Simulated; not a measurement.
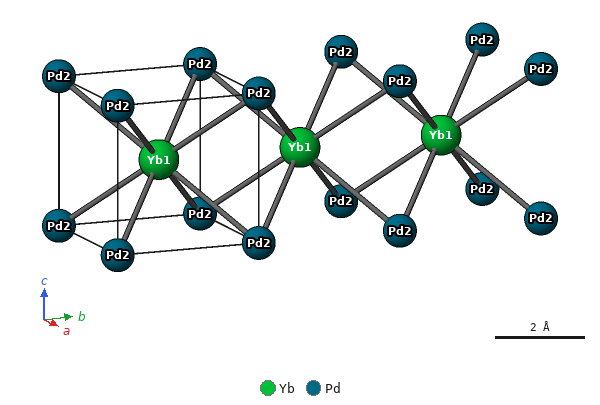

The structure as given in the input (ball-and-stick view of the cell of the calculation, repeated 1 × 3 × 1, seen slightly off an axis; atoms are numbered from 1 in the order of the input).

# Two runs on YbPd

System: YbPd (Pm-3m, 2 atoms in the cell).
Method of run 1: DFT, PBE, all-electron LAPW, scalar-relativistic, no spin polarisation.

The structure derives from an entry of the Crystallography Open Database. Text and figures count atoms from 1; the logs count them from 0 in places.

**The input, run 1**
```yaml
crystal:
  lattice:
    - [3.447, 0.0, 0.0]
    - [0.0, 3.447, 0.0]
    - [0.0, 0.0, 3.447]
  atoms:
    - { symbol: Yb, position: [0.5, 0.5, 0.5] }
    - { symbol: Pd, position: [0.0, 0.0, 0.0] }
kpoints:
  mp_grid: { grid: [10, 10, 10] }
scf:
  occupations: { method: fermi_dirac, width: 0.05 }
hamiltonian:
  xc: pbe
  pseudopotentials: { kind: all_electron, lapw: { basis_error: 0.001 } }
output:
  forces: true
  stress: true
relax:
  f_tol: 0.005
  max_steps: 80
  cell: {}
```

Command:
```bash
dft run input.yaml --threads 1 --pin off --max-ram 3072MiB --backend cpu --events-out ev --progress --plain --runs-dir out
```

Hardware: 1 thread of AMD EPYC (Zen 4), 64 GiB of memory available, shared host.

**Output, shortened to warnings, some set-up lines, iterations and results (run 1)**
```
Basis set: ecut = 277.41737433896003 eV, 437 PW (Γ), exchange–correlation at level 2
Symmetry: 48 space group operations
k-points: 56 of 1000
Initial density: superposition of atomic densities (chi_scale 0.1, normalization cell)
[...]
SCF iter   1: F=—  HF=-519854.822603 eV  |F-HF|=—  |Δ(HF+E_count)|=         —  Δρ=6.45e-2  dr2=1.41e0  ethr=2.27e-3  ⟨swp⟩=2.0  Hψ=13220  notcnv=0
SCF iter   2: F=—  HF=-519882.925013 eV  |F-HF|=—  |Δ(HF+E_count)|=    2.81e1  Δρ=4.63e-2  dr2=1.77e0  ethr=2.27e-3  ⟨swp⟩=3.0  Hψ=6770  notcnv=0  recentre
SCF iter   3: F=—  HF=-519854.303628 eV  |F-HF|=—  |Δ(HF+E_count)|=    2.86e1  Δρ=2.69e-2  dr2=5.96e-1  ethr=2.27e-3  ⟨swp⟩=3.0  Hψ=6298  notcnv=0
SCF iter   4: F=—  HF=-519851.815072 eV  |F-HF|=—  |Δ(HF+E_count)|=    2.49e0  Δρ=3.35e-2  dr2=1.03e0  ethr=9.62e-4  ⟨swp⟩=3.0  Hψ=6281  notcnv=0
SCF iter   5: F=—  HF=-519851.434833 eV  |F-HF|=—  |Δ(HF+E_count)|=   3.80e-1  Δρ=1.56e-2  dr2=2.19e-1  ethr=9.62e-4  ⟨swp⟩=2.0  Hψ=6054  notcnv=0
[... 43 lines ...]
SCF iter   1: F=—  HF=-519851.350061 eV  |F-HF|=—  |Δ(HF+E_count)|=         —  Δρ=3.54e-6  dr2=1.16e-8  ethr=1.69e-11  ⟨swp⟩=5.5  Hψ=13025  notcnv=0  reapply=5
SCF iter   2: F=—  HF=-519851.350062 eV  |F-HF|=—  |Δ(HF+E_count)|=   4.17e-7  Δρ=9.96e-6  dr2=9.38e-8  ethr=1.69e-11  ⟨swp⟩=3.0  Hψ=6878  notcnv=0
SCF iter   3: F=-519851.350061 eV  HF=-519851.350062 eV  |F-HF|=4.87e-8  |Δ(HF+E_count)|=   7.24e-8  Δρ=2.85e-6  dr2=6.33e-9  ethr=1.69e-11  ⟨swp⟩=2.0  Hψ=6296  notcnv=0
SCF 5 converged in 3 iterations: F = -519851.350061 eV  dr2 = 6.33e-9
relax step   5: F+E_penalty+E_count = -519851.35006146 eV  Δ(F+E_penalty+E_count) = +7.650e-7 eV  max|allowed force component| = 2.630e-31 eV/Å  Δτ_max = 0.0000 Å  P = -0.005 …
basis re-selected at this cell: Δ(F+E_penalty+E_count) = +7.650e-7 eV, ΔP = +0.000 GPa vs the last step (what re-selecting the basis moved, after the strain that the cell walked since its last selection, with what the two solves' SCF thresholds leave and, on support functions, any second-order …
SCF converged after 3 iterations
Free energy (F): -519851.350061 eV
Harris-Foulkes:  -519851.350062 eV  (|F-HF|=4.87e-8)
Internal energy: -519851.304606 eV  (E = F + TS)
E sigma→0 (E₀):  -519851.327334 eV
Entropy (-TS):   -0.045455 eV (-22.728 meV/atom)
Fermi energy:    17.375474 eV
--- Per-component energies (eV) ---
  E_band       = -4668.640302
  E_kinetic    = 566307.034759
  E_xc         = -11926.081163
  E_electrostatic = -1074232.258202  (all electrons and nuclei)
  E_smearing   = -0.045455  (= −TS)
  E_closure    = -0.000000  (closes the sum)
  E_atoms      = -519844.406294  (free atoms, spherical and without spin; not in F)
  Σ components = -519851.350061   (vs F -519851.350061, Δ=0.00e0)
  Basis errors (estimates in eV, not in F): energy 1.6e-4 per atom: plane waves 1.3e-4 (6.6e-5 summed), levels above the bands 6.6e-69, relativity 7.0e-8, radial functions 3.3e-5, core shells 6.2e-7; eigenvalues (radial functions only) 6.0e-7; not estimated: angular momenta, meshes, grids; target …
--- Forces (eV/Å), atoms counted from 1 ---
  atom   1  Yb     0.00000000     0.00000000     0.00000000
  atom   2  Pd     0.00000000     0.00000000    -0.00000000
  max |Σ_I F_I| component: 9.20e-31 eV/Å
--- Stress (GPa, compression-positive) ---
       -0.005431      -0.000000      -0.000000
       -0.000000      -0.005431      -0.000000
       -0.000000      -0.000000      -0.005431
  P = ⅓ Tr σ = -0.0054 GPa (-0.054 kbar)
--- Relaxed structure (4 steps of the walk, 4 accepted, 1 SCFs on fresh bases) ---
  F+E_penalty+E_count = -519851.35006146 eV   max|allowed force component| = 2.630e-31 eV/Å   (the final SCF, on the basis selected at the relaxed cell)
  cell:  # Å, volume = 43.0336 Å³
    - [3.504310612547373, -3.611118645726067e-34, 6.098778157226247e-34]
    - [-2.3271653494679094e-34, 3.504310612547373, 0.0]
    - [6.098778157226247e-34, 0.0, 3.504310612547373]
  atoms:
    - { symbol: Yb, position: [0.49999999999999994, 0.49999999999999994, 0.49999999999999994] }
[...]
```

The input of run 2 differs as follows (lines with − go, lines with + come):
```diff
+  dispersion: d4
+  hubbard: { sites: [{ species: Yb, l: f, u_eff: 5.0 }], double_counting: fll }
```

Predict how the results change.

The total energies belong to different models, so their difference says nothing on which is more stable or more accurate. The volume per atom goes from 21.52 to 21.40 Å³. The SCF takes 38 iterations over all geometry steps against 43.

**Output, shortened to warnings, some set-up lines, iterations and results (run 2)**
```
Basis set: ecut = 277.41737433896003 eV, 437 PW (Γ), exchange–correlation at level 2
Symmetry: 48 space group operations
k-points: 56 of 1000
Initial density: superposition of atomic densities (chi_scale 0.1, normalization cell)
[...]
SCF iter   1: F=—  HF=-519853.842745 eV  |F-HF|=—  |Δ(HF+E_count)|=         —  Δρ=8.09e-2  dr2=4.26e0  ethr=6.87e-3  ⟨swp⟩=2.0  Hψ=13219  notcnv=0
SCF iter   2: F=—  HF=-519854.847357 eV  |F-HF|=—  |Δ(HF+E_count)|=    1.00e0  Δρ=4.81e-2  dr2=1.63e0  ethr=6.87e-3  ⟨swp⟩=2.2  Hψ=6119  notcnv=0
SCF iter   3: F=—  HF=-519851.604454 eV  |F-HF|=—  |Δ(HF+E_count)|=    3.24e0  Δρ=8.83e-3  dr2=5.76e-2  ethr=9.30e-5  ⟨swp⟩=2.0  Hψ=10575  notcnv=0
SCF iter   4: F=—  HF=-519851.547368 eV  |F-HF|=—  |Δ(HF+E_count)|=         —  Δρ=5.96e-3  dr2=1.46e-2  ethr=9.28e-5  ⟨swp⟩=2.0  Hψ=6448  notcnv=0
SCF iter   5: F=—  HF=-519851.573374 eV  |F-HF|=—  |Δ(HF+E_count)|=   2.60e-2  Δρ=4.72e-3  dr2=1.60e-2  ethr=2.36e-5  ⟨swp⟩=2.0  Hψ=6303  notcnv=0  recentre
[... 38 lines ...]
relax step   4: F+E_penalty+E_count = -519851.56291701 eV  Δ(F+E_penalty+E_count) = -4.058e-5 eV  max|allowed force component| = 5.752e-32 eV/Å  Δτ_max = 0.0000 Å  P = -0.004 …
SCF iter   1: F=—  HF=-519851.562916 eV  |F-HF|=—  |Δ(HF+E_count)|=         —  Δρ=3.28e-6  dr2=1.03e-8  ethr=1.94e-11  ⟨swp⟩=5.8  Hψ=13785  notcnv=0
SCF iter   2: F=-519851.562916 eV  HF=-519851.562916 eV  |F-HF|=3.35e-8  |Δ(HF+E_count)|=   1.09e-8  Δρ=3.49e-6  dr2=1.28e-8  ethr=1.67e-11  ⟨swp⟩=2.0  Hψ=6286  notcnv=0
SCF 5 converged in 2 iterations: F = -519851.562916 eV  dr2 = 1.28e-8
relax step   5: F+E_penalty+E_count = -519851.56291634 eV  Δ(F+E_penalty+E_count) = +6.688e-7 eV  max|allowed force component| = 8.217e-33 eV/Å  Δτ_max = 0.0000 Å  P = -0.004 …
basis re-selected at this cell: Δ(F+E_penalty+E_count) = +6.688e-7 eV, ΔP = +0.000 GPa vs the last step (what re-selecting the basis moved, after the strain that the cell walked since its last selection, with what the two solves' SCF thresholds leave and, on support functions, any second-order …
SCF converged after 2 iterations
Free energy (F): -519851.562916 eV
Harris-Foulkes:  -519851.562916 eV  (|F-HF|=3.35e-8)
Internal energy: -519851.552694 eV  (E = F + TS)
E sigma→0 (E₀):  -519851.557805 eV
Entropy (-TS):   -0.010222 eV (-5.111 meV/atom)
Fermi energy:    17.124329 eV
--- Per-component energies (eV) ---
  E_band       = -4654.095478
  E_kinetic    = 566306.995652
  E_xc         = -11928.752395
  E_hubbard    = 0.201431  (on-site DFT+U / exact-exchange correction)
  E_vhub       = -34.394348  (the Hubbard potential's part of the band-sum identity)
  E_electrostatic = -1074229.333822  (all electrons and nuclei)
  E_disp       = -0.663560  (pairwise vdW)
  E_smearing   = -0.010222  (= −TS)
  E_closure    = 0.000000  (closes the sum)
  E_atoms      = -519844.406294  (free atoms, spherical and without spin; not in F)
  Σ components = -519851.562916   (vs F -519851.562916, Δ=0.00e0)
  Basis errors (estimates in eV, not in F): energy 1.6e-4 per atom: plane waves 1.3e-4 (6.7e-5 summed), levels above the bands 8.2e-73, relativity 6.8e-8, radial functions 3.4e-5, core shells 6.8e-7; eigenvalues (radial functions only) 6.4e-7; not estimated: angular momenta, meshes, grids; target …
--- Forces (eV/Å), atoms counted from 1 ---
  atom   1  Yb    -0.00000000     0.00000000     0.00000000
  atom   2  Pd    -0.00000000     0.00000000    -0.00000000
  max |Σ_I F_I| component: 4.93e-32 eV/Å
--- Stress (GPa, compression-positive) ---
       -0.003643       0.000000       0.000000
        0.000000      -0.003643      -0.000000
        0.000000      -0.000000      -0.003643
  P = ⅓ Tr σ = -0.0036 GPa (-0.036 kbar)
Occupation matrices written to [file]
--- Relaxed structure (4 steps of the walk, 4 accepted, 1 SCFs on fresh bases) ---
  F+E_penalty+E_count = -519851.56291634 eV   max|allowed force component| = 8.217e-33 eV/Å   (the final SCF, on the basis selected at the relaxed cell)
  cell:  # Å, volume = 42.8013 Å³
    - [3.4979937872652513, 8.425943506694157e-34, -3.209883240645393e-34]
[...]
```

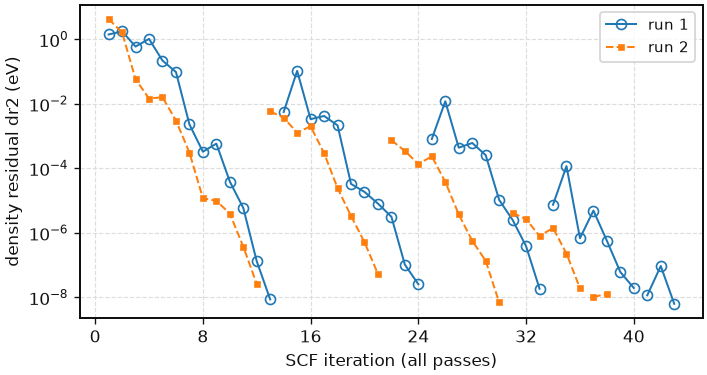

Convergence of the two runs: density residual dr2 against the SCF iteration. A break in a curve parts two SCF passes. Run 1 takes 43 iterations in all, and run 2 takes 38.

**The two runs side by side**

```tsv
quantity	run 1	run 2
outcome	converged	converged
free energy per atom (eV)	−259925.6750	−259925.7815
energy per atom, smearing taken to zero (eV)	−259925.6637	−259925.7789
pressure (GPa)	−0.01	0.00
volume per atom (Å³)	21.52	21.40
largest force (eV/Å)	0.000	0.000
SCF iterations	43	38
irreducible k-points	56	56
wall time (shared host)	52 s	62 s
```

For run 2: DFT+U on an f shell has many self-consistent states, and spin–orbit coupling is left out here.
